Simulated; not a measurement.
CsTlCl3: band-structure calculation (part 1 of 2)

- system: CsTlCl3 (10 atoms in the cell)
- method: DFT, r2SCAN+rVV10, plane waves, PAW, no spin polarisation

The structure derives from a Materials Project entry. The geometry comes from this level: r2scan-rvv10.

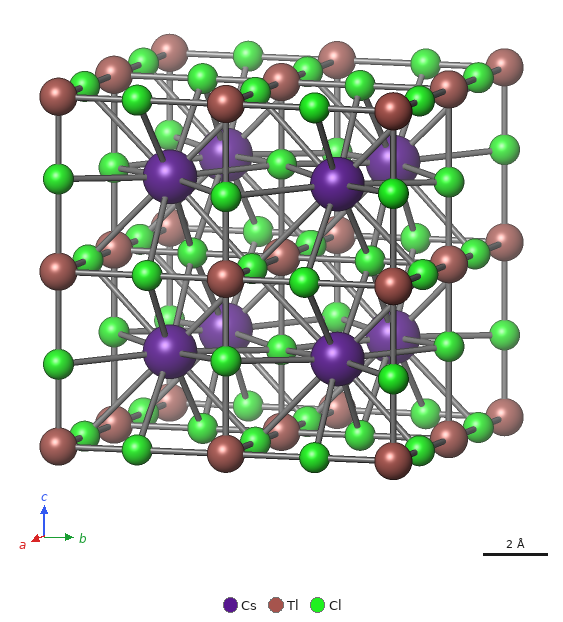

The structure (ball-and-stick view of the cell 4 times as large as that of the calculation, set on its symmetry axes, seen slightly off an axis).

Summary:

| quantity | value |
| --- | --- |
| outcome | converged |
| space group (tolerance 0.01 Å) | Fm-3m (225) |
| electrons treated | 86 |
| free energy | −40790.8903 eV |
| Fermi energy | 3.807 eV |
| band gap | 1.06 eV |
| pressure | 0.05 GPa |
| largest force (length of the vector) | 0.001 eV/Å |
| hardware | 4 threads of Intel Xeon (Sapphire Rapids), 32 GiB of memory available, shared host |
| wall time | 11 s (CPU time 40 s) |
| peak memory | 2 GiB |

Notes:

Spin–orbit coupling is left out, which matters for Tl.

The input:
```yaml
crystal:
  lattice:
    - [0.0, 5.5219537855, 5.5219537855]
    - [5.5219537855, 0.0, 5.5219537855]
    - [5.5219537855, 5.5219537855, 0.0]
  atoms:
    - { symbol: Cs, position: [0.75, 0.75, 0.75] }
    - { symbol: Cs, position: [0.25, 0.25, 0.25] }
    - { symbol: Tl, position: [0.5, 0.5, 0.5] }
    - { symbol: Tl, position: [0.0, 0.0, 0.0] }
    - { symbol: Cl, position: [0.7649745882, 0.2350254118, 0.2350254118] }
    - { symbol: Cl, position: [0.2350254118, 0.2350254118, 0.7649745882] }
    - { symbol: Cl, position: [0.2350254118, 0.7649745882, 0.7649745882] }
    - { symbol: Cl, position: [0.2350254118, 0.7649745882, 0.2350254118] }
    - { symbol: Cl, position: [0.7649745882, 0.2350254118, 0.7649745882] }
    - { symbol: Cl, position: [0.7649745882, 0.7649745882, 0.2350254118] }
kpoints:
  mp_grid: { grid: [4, 4, 4] }
  band_path:
    path:
      - [0.0, 0.0, 0.0]
      - [0.5, 0.0, 0.5]
      - [0.625, 0.25, 0.625]
      - [0.375, 0.375, 0.75]
      - [0.5, 0.5, 0.5]
      - [0.5, 0.25, 0.75]
    npoints: 1
hamiltonian:
  xc: r2scan
  dispersion: rvv10
scf:
  occupations: { method: fermi_dirac, width: 0.03 }
  n_extra_bands: 6
output:
  forces: true
  stress: true
  eigenvalues: true
  write_density: true
  write_potential: true
  elf: true
  volumetric_format: npy
```

Launched with:
```bash
dft run input.yaml --threads 4 --pin off --max-ram 4608MiB --backend cpu --events-out ev --progress --plain --runs-dir out
```

Log:
```
scf.n_extra_bands = 6 over 43 filled bands (N_el = 86.0): the run solves 49 bands
Engine: dft, x86_64-unknown-linux-gnu
Pseudopotentials: kind: paw
Pseudopotential: Cs, paw, valence charge 9, recommended cutoff 500 eV (meta_gga), Cs.paw
Pseudopotential: Tl, paw, valence charge 13, recommended cutoff 500 eV (meta_gga), Tl.paw
Pseudopotential: Cl, paw, valence charge 7, recommended cutoff 500 eV (meta_gga), Cl.paw
Functional definition: r2SCAN+rVV10
  parameter k0 = 0.174
  parameter k1 = 0.065
  parameter a1 = 4.9479
  exchange = r2scan_x(k0 = k0, k1 = k1, a1 = a1)
  correlation = r2scan_c + rvv10(11.95, 0.0093)
Crystal: 10 atoms, lattice volume = 336.751 Å³
Basis set: ecut = 500 eV, 8609 PW (Γ), exchange–correlation on 256×256×256 points (64 copies of the dense FFT grid, shifted against one another)
Bands: 49, of which v1, the nominal top of the filled ones, is band 43 counted from 1 (42 counted from 0)
Symmetry: 48 space group operations
Space group: Fm-3m (ITA 225), of the structure as read, at distance tolerance 7.0e-5 Å
k-points: 8 of 64
Non-local potential: Cs, projectors of the file, l = 0: 3, l = 1: 2, l = 2: 2, l = 3: 2
Non-local potential: Tl, projectors of the file, l = 0: 2, l = 1: 2, l = 2: 2, l = 3: 1
Non-local potential: Cl, projectors of the file, l = 0: 2, l = 1: 2, l = 2: 2
PAW form: soft (Blöchl's): semilocal exchange-correlation on the pseudo side does not see the compensation charge
rVV10 density: all electrons in the spheres
PAW frozen core: Cs, regenerated for the run's functional (the file was generated under x = pbe(κ = 0.804, μ = 0.2195149727645171), c = pbe(β = 0.06672455060314922))
PAW frozen core: Tl, regenerated for the run's functional (the file was generated under x = pbe(κ = 0.804, μ = 0.2195149727645171), c = pbe(β = 0.06672455060314922))
PAW frozen core: Cl, regenerated for the run's functional (the file was generated under x = pbe(κ = 0.804, μ = 0.2195149727645171), c = pbe(β = 0.06672455060314922))
PAW one-centre angular grid: Cs, 302 points (default); XC on 160 Gauss nodes
PAW one-centre angular grid: Tl, 590 points (default); XC on 160 Gauss nodes
PAW one-centre angular grid: Cl, 302 points (default); XC on 160 Gauss nodes
Initial density: superposition of atomic densities (neutral atoms: chi_scale 0, normalization atom), corrected by the library's trained network
Initial wavefunctions: pseudopotential atomic-orbital guess
Functional: x = r2scan, c = r2scan + rvv10(b = 11.95, C = 0.0093); τ floored in thin density (d = 2e-4 eV/Å³)
SCF iter   1: F=—  HF=-40790.861879 eV  |F-HF|=—  |Δ(HF+E_count)|=         —  Δρ=5.90e-3  dr2=8.97e-2  dr2_τ=4.63e-2  ethr=1.77e-3  ⟨swp⟩=10.0  Hψ=1962  notcnv=0  defer=1
preconditioner: auto → Resta (q_TF=auto, 2.173 Å⁻¹)  ε∞=3.3  [insulator: Δε(μ)=1.023 eV  Ē_g=12.157 eV  σ=0.030 eV  W_gap=1.00  n_scr=58 (ndim 8)  ℏωp=18.3 eV  f_vac=0.056  D(μ)=0.00/eV (n_scr^D=0)  ε∞_Penn≈3.3]
SCF iter   2: F=—  HF=-40790.892290 eV  |F-HF|=—  |Δ(HF+E_count)|=   3.04e-2  Δρ=2.56e-3  dr2=1.42e-2  dr2_τ=1.34e-3  ethr=1.04e-4  ⟨swp⟩=3.6  Hψ=878  notcnv=0  defer=13
SCF iter   3: F=—  HF=-40790.889997 eV  |F-HF|=—  |Δ(HF+E_count)|=   2.29e-3  Δρ=6.45e-4  dr2=9.46e-4  dr2_τ=1.03e-4  ethr=1.65e-5  ⟨swp⟩=2.0  Hψ=756  notcnv=0  defer=13
SCF iter   4: F=—  HF=-40790.890031 eV  |F-HF|=—  |Δ(HF+E_count)|=   3.40e-5  Δρ=1.03e-4  dr2=4.44e-5  dr2_τ=4.35e-6  ethr=1.10e-6  ⟨swp⟩=2.0  Hψ=708  notcnv=0  defer=13
SCF iter   5: F=—  HF=-40790.890305 eV  |F-HF|=—  |Δ(HF+E_count)|=   2.74e-4  Δρ=3.08e-5  dr2=4.44e-6  dr2_τ=4.91e-7  ethr=5.16e-8  ⟨swp⟩=2.0  Hψ=666  notcnv=0  defer=13
SCF iter   6: F=—  HF=-40790.890307 eV  |F-HF|=—  |Δ(HF+E_count)|=   2.03e-6  Δρ=7.71e-6  dr2=2.35e-7  dr2_τ=1.42e-8  ethr=5.16e-9  ⟨swp⟩=2.0  Hψ=708  notcnv=0  defer=13
SCF iter   7: F=-40790.890307 eV  HF=-40790.890307 eV  |F-HF|=3.99e-9  |Δ(HF+E_count)|=   2.09e-7  Δρ=1.61e-6  dr2=9.44e-9  dr2_τ=1.15e-9  ethr=1.16e-10  ⟨swp⟩=16.1  Hψ=3235  notcnv=0
SCF 1 converged in 7 iterations: F = -40790.890307 eV  dr2 = 9.44e-9
  greatest PAW one-centre occupation: 0.971 electrons in one spin orbital (limit 2), on the Tl atom at site 3 (counted from 0), in its partial waves of l = 2
NSCF: frozen V_eff on 6 k-points
SCF converged after 7 iterations
Free energy (F): -40790.890307 eV
Harris-Foulkes:  -40790.890307 eV  (|F-HF|=3.99e-9)
Internal energy: -40790.890307 eV  (E = F + TS)
E sigma→0 (E₀):  -40790.890307 eV
Fermi energy:    3.807274 eV
--- Per-component energies (eV) ---
  E_band       = -393.599550
  E_kinetic    = 1921.958850
  E_local      = -4886.914564  (includes V_loc(G=0)·N_el)
  E_nonlocal   = 866.145770
  E_hartree    = 1799.877516
  E_xc         = -1368.639568
  E_vxc        = -1390.873532  (∫ρ·V_xc dr)
  E_paw        = -34577.907481  (= ΣΔE_a)
  E_vpaw       = -583.546665  (= ΣTr[D̂ρ^β])
  E_aug_tail   = 0.000187  (compensation charges beyond the density's cutoff)
  E_vtau       = 79.875155  (kinetic-family band-sum trace: ∫τ·v_τ [+ j·A + Jᵃ·Aᵃ] dr)
  E_ewald      = -4546.771856
  E_core_change = 1.360840  (= ΣΔE_core)
  E_smearing   = -0.000000  (= −TS)
  E_closure    = 0.000000  (closes the sum)
  Σ components = -40790.890307   (vs F -40790.890307, Δ=0.00e0)
--- Forces (eV/Å), atoms counted from 1 ---
  atom   1  Cs     0.00000000     0.00000000    -0.00000000
  atom   2  Cs     0.00000000     0.00000000     0.00000000
  atom   3  Tl     0.00000000    -0.00000000     0.00000000
  atom   4  Tl     0.00000000    -0.00000000    -0.00000000
  atom   5  Cl    -0.00096477     0.00000000    -0.00000000
  atom   6  Cl     0.00000000    -0.00000000    -0.00096477
  atom   7  Cl     0.00096477    -0.00000000     0.00000000
  atom   8  Cl    -0.00000000    -0.00096477    -0.00000000
  atom   9  Cl     0.00000000     0.00096477    -0.00000000
  atom  10  Cl    -0.00000000     0.00000000     0.00096477
  max |Σ_I F_I| component: 8.60e-18 eV/Å
--- Stress (GPa, compression-positive) ---
        0.045833      -0.000000      -0.000000
       -0.000000       0.045833       0.000000
       -0.000000       0.000000       0.045833
  P = ⅓ Tr σ = 0.0458 GPa (0.458 kbar)
--- Band table (eV; the first three rows and the last of 8) ---
  k-point 0: bands = ["-17.8912", "-17.8830", "-12.1018", "-11.7414", "-11.7414", "-11.6279", "-11.6279", "-11.6279", "-7.9249", "-7.9249", "-7.9249", "-7.8902", "-7.8902", "-6.9158", "-6.9158", "-6.9158", "-6.8385", "-6.8385", "-4.4231", "-4.4231", "-4.4231", "-4.3590", "-4.3590", "-4.3590", "-3.9089", "-0.7830", "-0.7830", "-0.7830", "0.0992", "0.5354", "0.5354", "0.5354", "1.0812", "1.0812", "1.0812", "1.2332", "1.2332", "1.2332", "1.5320", "1.5320", "1.5869", "1.5869", "1.5869", "6.2378", "7.5021", "7.5021", "7.5021", "7.8694", "8.5316"]
  k-point 1: bands = ["-17.8898", "-17.8840", "-12.0685", "-11.7425", "-11.7425", "-11.6763", "-11.6282", "-11.6282", "-7.9246", "-7.9246", "-7.9243", "-7.8632", "-7.8632", "-6.9157", "-6.9157", "-6.9153", "-6.8828", "-6.8828", "-4.4045", "-4.4045", "-4.3822", "-4.3576", "-4.3576", "-4.3361", "-3.6684", "-1.6608", "-0.5615", "-0.5615", "0.4653", "0.4918", "0.5654", "0.5654", "0.9929", "0.9929", "1.1375", "1.1833", "1.1833", "1.2411", "1.2411", "1.5202", "1.5235", "1.5235", "1.6901", "5.2571", "8.0731", "8.0731", "8.1850", "8.4900", "8.8754"]
  k-point 2: bands = ["-17.8867", "-17.8867", "-12.0248", "-11.7436", "-11.7436", "-11.7350", "-11.6285", "-11.6285", "-7.9243", "-7.9243", "-7.9237", "-7.8339", "-7.8339", "-6.9291", "-6.9291", "-6.9154", "-6.9154", "-6.9148", "-4.3725", "-4.3725", "-4.3700", "-4.3700", "-4.3278", "-4.3235", "-3.2529", "-2.4041", "-0.2088", "-0.2088", "0.4150", "0.4418", "0.5482", "0.5482", "0.7848", "0.7848", "0.8722", "0.8722", "1.2261", "1.2637", "1.2637", "1.4212", "1.4616", "1.4616", "2.4856", "4.3296", "8.8203", "8.8725", "8.8725", "9.1779", "9.5934"]
  k-point 7: bands = ["-17.8865", "-17.8865", "-12.0239", "-11.8196", "-11.7416", "-11.6503", "-11.6325", "-11.6325", "-7.9239", "-7.9239", "-7.9239", "-7.8864", "-7.8541", "-6.9291", "-6.9150", "-6.9150", "-6.9150", "-6.8993", "-4.3597", "-4.3573", "-4.3546", "-4.3546", "-4.3214", "-4.3190", "-3.0620", "-2.0499", "-0.6409", "-0.6409", "0.1466", "0.4010", "0.4010", "0.7269", "0.7767", "0.8692", "0.8692", "1.0162", "1.0162", "1.1771", "1.1877", "1.2704", "1.4088", "1.4088", "3.2558", "4.9158", "8.5052", "8.5052", "9.2596", "9.7308", "9.7308"]
```

File bands.tsv:
```
# k_distance	band_0	band_1	band_2	band_3	band_4	band_5	band_6	band_7	band_8	band_9	band_10	band_11	band_12	band_13	band_14	band_15	band_16	band_17	band_18	band_19	band_20	band_21	band_22	band_23	band_24	band_25	band_26	band_27	band_28	band_29	band_30	band_31	band_32	band_33	band_34	band_35	band_36	band_37	band_38	band_39	band_40	band_41	band_42	band_43	band_44	band_45	band_46	band_47	band_48
# fermi_ev = 3.807274
# lock_threshold_ev = 1e-6
# [0, 0, 0] at k_distance = 0.000000
# [0.5, 0, 0.5] at k_distance = 0.568928
# [0.625, 0.25, 0.625] at k_distance = 0.770074
# [0.375, 0.375, 0.75] at k_distance = 1.118470
# [0.5, 0.5, 0.5] at k_distance = 1.466865
# [0.5, 0.25, 0.75] at k_distance = 1.869158
# levels_relative_to = fermi_ev
# free_energy_ev = -40790.890307
# largest_residual_norms_ev = 1.007e-3 5.933e-4 1.377e-3 1.095e-3 1.414e-3 1.241e-3 1.521e-3 1.193e-3 5.633e-4 5.615e-4 6.368e-4 8.322e-4 1.009e-3 5.140e-4 5.392e-4 4.880e-4 5.023e-4 5.006e-4 5.286e-4 5.389e-4 5.038e-4 5.220e-4 6.213e-4 7.150e-4 5.371e-4 1.693e-3 6.327e-4 6.740e-4 1.498e-3 1.489e-3 1.502e-3 1.727e-3 1.593e-3 1.728e-3 1.721e-3 4.638e-4 4.131e-4 4.102e-4 1.596e-3 1.796e-3 1.744e-3 2.012e-3 1.380e-3 1.185e-3 7.205e-4 7.490e-4 1.192e-3 2.303e-3 3.000e-3
0.000000	-21.698468	-21.690314	-15.909060	-15.548631	-15.548631	-15.435198	-15.435198	-15.435198	-11.732149	-11.732149	-11.732149	-11.697515	-11.697515	-10.723096	-10.723096	-10.723096	-10.645783	-10.645783	-8.230374	-8.230374	-8.230374	-8.166266	-8.166266	-8.166266	-7.716200	-4.590256	-4.590256	-4.590256	-3.708098	-3.271872	-3.271872	-3.271872	-2.726039	-2.726039	-2.726039	-2.574037	-2.574037	-2.574037	-2.275322	-2.275322	-2.220391	-2.220391	-2.220391	2.430574	3.694848	3.694848	3.694848	4.062097	4.724355
0.568928	-21.695126	-21.692452	-15.844485	-15.627034	-15.546212	-15.441668	-15.441668	-15.437920	-11.731235	-11.731133	-11.731133	-11.697333	-11.692327	-10.768694	-10.722305	-10.722305	-10.722065	-10.645759	-8.186578	-8.186578	-8.144857	-8.136686	-8.136686	-8.118206	-6.942699	-5.367057	-4.520122	-4.520122	-4.370319	-3.527897	-3.211453	-3.036027	-3.036027	-2.892477	-2.892477	-2.850999	-2.706734	-2.706734	-2.613353	-2.613353	-2.280093	-2.231002	-0.538803	1.561204	4.466502	4.466502	4.837552	5.637620	5.705920
0.770074	-21.694355	-21.693250	-15.833700	-15.623485	-15.548401	-15.459874	-15.439290	-15.438795	-11.731251	-11.731215	-11.731063	-11.684668	-11.670452	-10.750267	-10.722422	-10.722207	-10.722188	-10.689924	-8.182123	-8.167517	-8.156995	-8.150601	-8.135063	-8.123854	-6.899822	-5.847135	-4.415046	-4.303147	-3.915452	-3.463996	-3.317179	-3.098645	-2.988911	-2.926216	-2.900825	-2.841762	-2.758872	-2.654464	-2.572941	-2.518212	-2.477501	-2.283417	-0.603007	1.105938	4.756278	4.902987	5.017169	5.771245	5.883266
```
